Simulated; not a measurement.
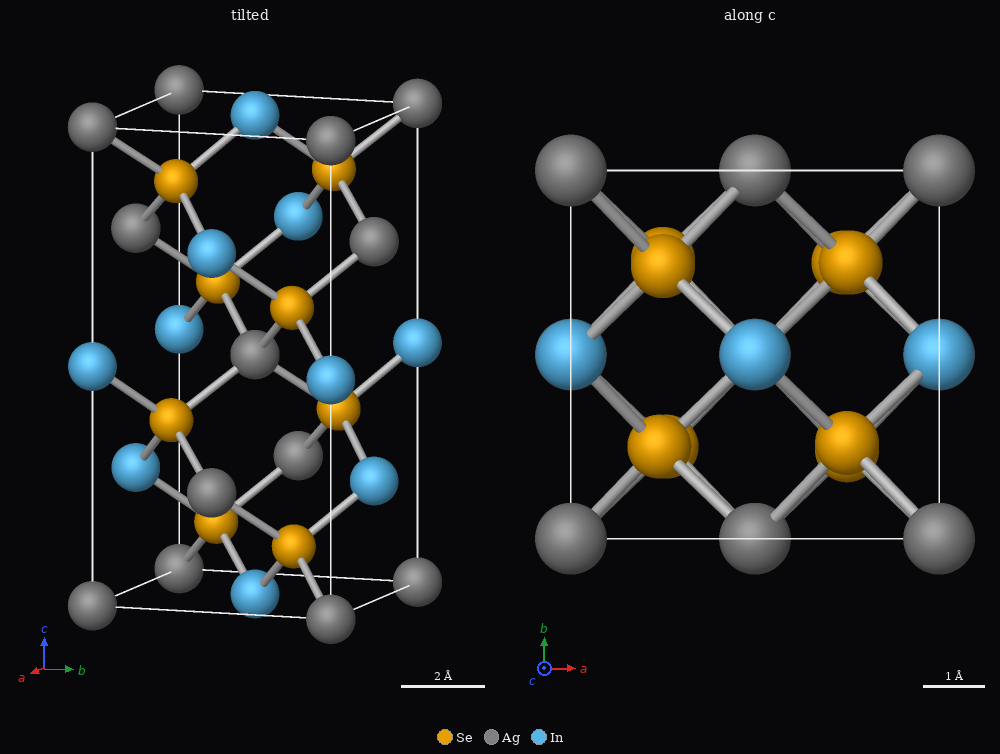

View slightly off an axis and along the c axis, drawn as a ball-and-stick model. The conventional unit cell is drawn as a box. Cell: a = 6.12 Å, b = 6.12 Å, c = 11.69 Å, α = 90.00°, β = 90.00°, γ = 90.00°.

The model is a structure as deposited in the Crystallography Open Database, scaled to 101.4 % of the listed volume; its atoms and cell weren't optimised. A calculation with the program used it as input.

### Describe the crystal.

Chemical formula InAgSe2. It is body-centred tetragonal, space group I-42d (No. 122). Structure type: chalcopyrite. Cell content: 4 In, 4 Ag, 8 Se, that is 4 formula units. Se bonds to two Ag and two In in a tetrahedral arrangement (about 2.6 Å to Ag, 2.6 Å to In). Each Ag atom is coordinated by four Se in a tetrahedral arrangement at about 2.6 Å. Each In atom has four Se in a tetrahedral arrangement at about 2.6 Å around it. The bonds build a three-dimensional framework.

The numbers come from DFT, PAW plane waves, r2SCAN, using a plane-wave cutoff of 500 eV, k-points about 0.24 Å⁻¹ apart, Gaussian smearing of 0.013 eV, no spin polarisation.

### Predict the gap.

A semiconductor at this level, with a gap of 0.49 eV on the k-mesh.

### State the Bader charges by element.

In +1.16 e; Ag +0.33 e; Se -0.74 e.

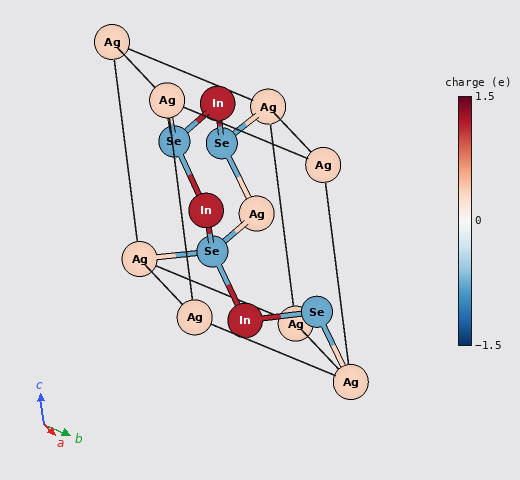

The atoms coloured by those charges. The run's cell of 8 atoms is drawn in a reduced setting, so axes and origin can differ from the first picture.

### Has the structure come to rest?

No. The largest force is 0.23 eV/Å, on Se. The pressure is 1.6 GPa, so the cell would expand.

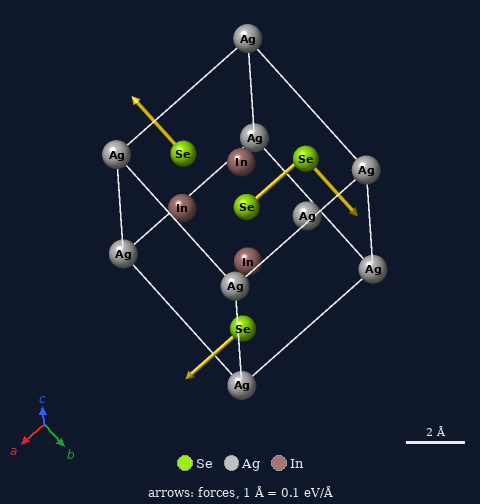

The forces as arrows. The run's cell of 8 atoms is drawn in a reduced setting, so axes and origin can differ from the first picture.

The run behind this (8 atoms in its input) took 4.3 min (wall time) on one thread (processor not recorded). The program was a development build.
